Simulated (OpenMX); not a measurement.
# Energy of BaSi2 along an even scaling of the cell

System: BaSi2 (P-3m1, 3 atoms in the cell).
Method: Kohn-Sham DFT of a periodic cell, PBE, OpenMX 2013 PBE set, no spin polarisation (OpenMX 3.8.5).

The 7 runs differ only in the geometry, by an even scaling of the cell at fixed fractional positions. The structure derives from a Materials Project entry.

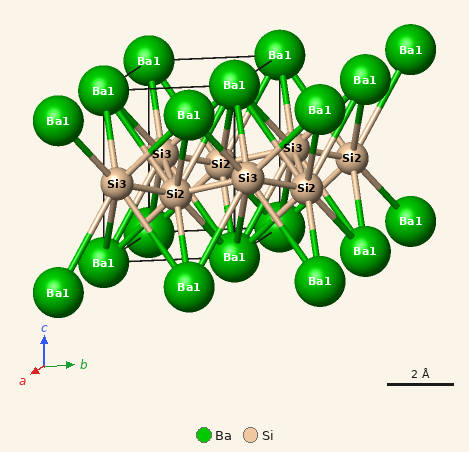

Figure 1. The structure of run 4 (ball-and-stick view of the cell of the calculation, repeated 2 × 2 × 1, seen slightly off an axis; atoms are numbered from 1 in the order of the input).

## Input of run 4
```
System.CurrrentDirectory             ./
System.Name                          BaSi2
DATA.PATH                            ./DFT_DATA13
level.of.stdout                      1
level.of.fileout                     0
Species.Number                       2
<Definition.of.Atomic.Species
  Ba  Ba10.0-s3p2d2          Ba_PBE13
  Si  Si7.0-s2p2d1           Si_PBE13
Definition.of.Atomic.Species>

Atoms.Number                         3
Atoms.SpeciesAndCoordinates.Unit     FRAC
<Atoms.SpeciesAndCoordinates
    1  Ba    0.0000000000    0.0000000000    0.0000000000   5.000  5.000
    2  Si    0.3333333333    0.6666666667    0.4357641500   2.000  2.000
    3  Si    0.6666666667    0.3333333333    0.5642358500   2.000  2.000
Atoms.SpeciesAndCoordinates>

Atoms.UnitVectors.Unit               Ang
<Atoms.UnitVectors
     4.0620253061    0.0000000000    0.0000000000
    -2.0310126531    3.5178171059    0.0000000000
     0.0000000000    0.0000000000    5.4091081100
Atoms.UnitVectors>

scf.XcType                           GGA-PBE
scf.SpinPolarization                 off
scf.ElectronicTemperature            580.226
scf.energycutoff                     300.0
scf.maxIter                          100
scf.EigenvalueSolver                 band
scf.Kgrid                            9 9 5
scf.Mixing.Type                      rmm-diisk
scf.Init.Mixing.Weight               0.05
scf.Min.Mixing.Weight                0.001
scf.Max.Mixing.Weight                0.3
scf.Mixing.History                   25
scf.Mixing.StartPulay                8
scf.criterion                        1.0e-8
scf.stress.tensor                    on
MD.Type                              nomd
```

Command:
```bash
openmx BaSi2.dat -nt 1 > BaSi2.std
```

Run 2 has the same physical settings and fractional positions; its lattice vectors (Å) are:
```
   4.007126    0.000000    0.000000
  -2.003563    3.470273    0.000000
   0.000000    0.000000    5.336003
```

## Results, with one run withheld

```tsv
run	volume per atom (Å³)	free energy per atom, from the lowest run given (meV)
1	24.219	25.19
2	24.734	?
3	25.249	4.65
4	25.764	0.54
5	26.280	0.00
6	26.795	2.62
7	27.310	7.99
```

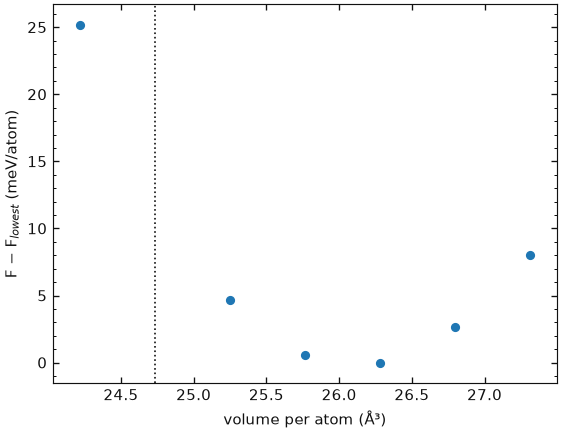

Figure 2. Free energy per atom of the runs given; the dotted line marks run 2.

What should run 2 give?

A cubic polynomial in V^(−2/3) (the Birch–Murnaghan form), fitted to the 6 runs given, misses them by at most 0.02 meV per atom. With x = V^(−2/3) − 0.11423 Å⁻², it reads F = 0.078923 + 871.28 x + 7.359e+05 x² + 2.8716e+06 x³ (meV per atom). At run 2 it gives 12.69 meV per atom, and the run itself gives 12.72. The fit has its minimum at 26.105 Å³ per atom, where V d²F/dV² gives 51.5 GPa. Cell shape and fractional positions are held, so this is the stiffness under even scaling; the relaxed bulk modulus wasn't computed.

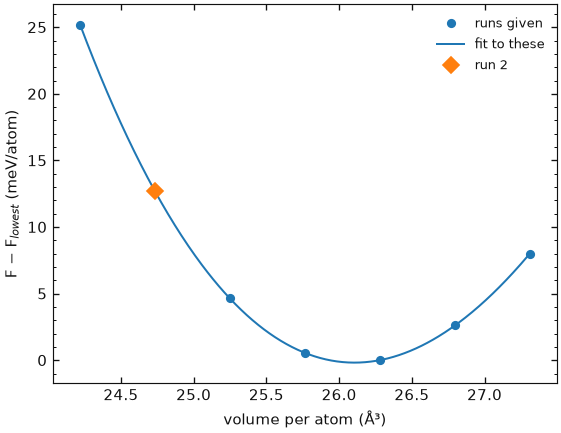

Figure 3. The fit and the withheld run.

## Some lines of the output (run 2)
```
[...]
  Cell_Volume =    500.736538806232 (Bohr^3)
        Total energy (Hartree) at MD = 1
   kloop=0
   kloop=1
   kloop=202
```

Notes: With a small basis of atomic orbitals these values can differ much from converged plane-wave results.

Time and hardware: 7 timed runs behind this (PBE single point; inputs of 3 atoms) needed 80 to 97 s of wall time each (median 89 s), on one thread of Arm Neoverse V2. The hosts were shared with other jobs.
